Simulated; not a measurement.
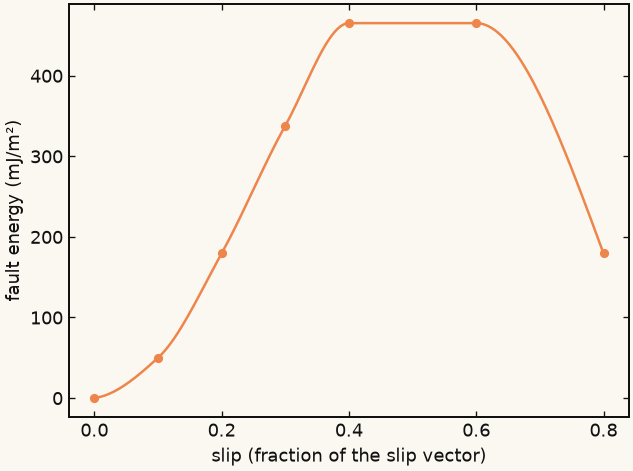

The figure shows the fault energy against slip for Ge, space group I4_1/amd (No. 141).

The given structure:
```yaml
crystal:
  lattice:
    - [0.00000, 0.00000, -2.81817]
    - [-2.57349, -2.57349, -1.40909]
    - [-10.29396, 10.29396, 0.00000]
  atoms:
    - { symbol: Ge, position: [0.50000, 0.50000, 0.06250] }
    - { symbol: Ge, position: [0.00000, 0.50000, 0.81250] }
    - { symbol: Ge, position: [0.50000, 0.50000, 0.56250] }
    - { symbol: Ge, position: [0.00000, 0.50000, 0.31250] }
    - { symbol: Ge, position: [0.00000, 0.00000, 0.18750] }
    - { symbol: Ge, position: [0.50000, 0.00000, 0.93750] }
    - { symbol: Ge, position: [0.00000, 0.00000, 0.68750] }
    - { symbol: Ge, position: [0.50000, 0.00000, 0.43750] }
```

Computed with an electronic-structure code: rigid slide of a crystal across a plane by tilting cell vector c, one fault a cell, unrelaxed, by plane-wave density functional theory with PAW datasets, free energies less that of the undisturbed cell; scalar-relativistic. Level: r2SCAN, no spin polarisation.

wave cutoff 500 eV; k mesh 22×16×4; occupations Gaussian; smearing width 0.15 eV; k shift (0, 0, 0) (mesh steps); start relaxed; height of the cut 0 (fraction of cell vector c); slip vector (1, 0) (multiples of cell vectors a and b).

The points at slip 0.6 and 0.8 follow from computed ones by symmetry.

From this curve and the settings, what does the calculation give for the shear traction at the same points?

The shear traction goes from 0.00 GPa at slip 0.0 to −5.47 GPa at 0.8, not monotonically, with a high of 5.47 GPa at 0.2.

| slip (fraction of the slip vector) | shear traction (GPa) |
| --- | --- |
| 0.0 | 0.00 |
| 0.1 | 3.42 |
| 0.2 | 5.47 |
| 0.3 | 5.41 |
| 0.4 | 3.29 |
| 0.6 | −3.29 |
| 0.8 | −5.47 |

Time and hardware: 5 of the runs behind this (r2SCAN single point; inputs of 8 atoms) took 2 to 3.6 min of wall time each (median 2.9 min), on 2 threads of Intel Xeon 6975P-C (Granite Rapids). Launch command: `dft run input.yaml --threads 2 --pin off --max-ram 5120MiB --backend cpu --events-out ev --progress --plain --runs-dir out`. The hosts were shared with other jobs. The program was a development build.
